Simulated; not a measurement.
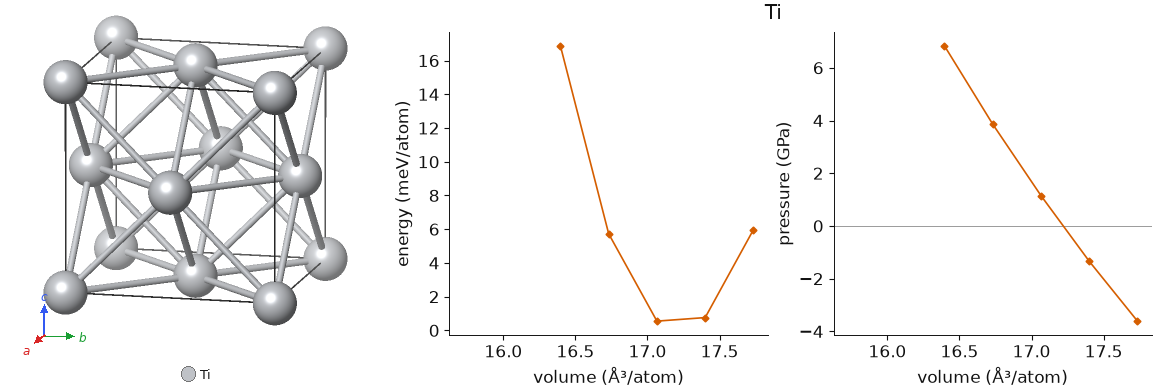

The figure shows the energy and pressure against volume for Ti, space group Fm-3m (No. 225). The conventional cell is drawn beside the plot.

Structure:
```cif
data_structure
_symmetry_space_group_name_H-M 'P 1'
_symmetry_Int_Tables_number 1
_cell_length_a 2.8709
_cell_length_b 2.8709
_cell_length_c 2.8709
_cell_angle_alpha 60.000
_cell_angle_beta 60.000
_cell_angle_gamma 60.000
_cell_volume 16.73
loop_
_atom_site_label
_atom_site_type_symbol
_atom_site_fract_x
_atom_site_fract_y
_atom_site_fract_z
_atom_site_occupancy
Ti1 Ti 0.00000 0.00000 0.00000 1
```

Method: plane-wave DFT, no spin polarisation; energies at scaled volumes of the given cell, shape and fractions fixed, counted from the fit's minimum, third-order Birch-Murnaghan fit. Level: PBE0.

| setting | value |
| --- | --- |
| k mesh | 6×6×6 |
| occupations | Fermi–Dirac |
| smearing width | 0.05 eV |
| potentials | built-in PAW |
| wave cutoff | 420 eV |
| density cutoff | 1680 eV |

The points at volume 15.73 Å³/atom and 16.06 Å³/atom are left out of the plot. What values does the calculation give there?

```tsv
volume (Å³/atom)	energy (meV/atom)	pressure (GPa)
15.73	59.19	13.63
16.06	34.47	10.08
```

Keep in mind: coarse k mesh.

Time and hardware: a run of the PBE0 equation of state behind this took 77 s of wall time on 2 threads of AMD EPYC 7R43 (Zen 3). The host was shared with other jobs. The program was a development build.
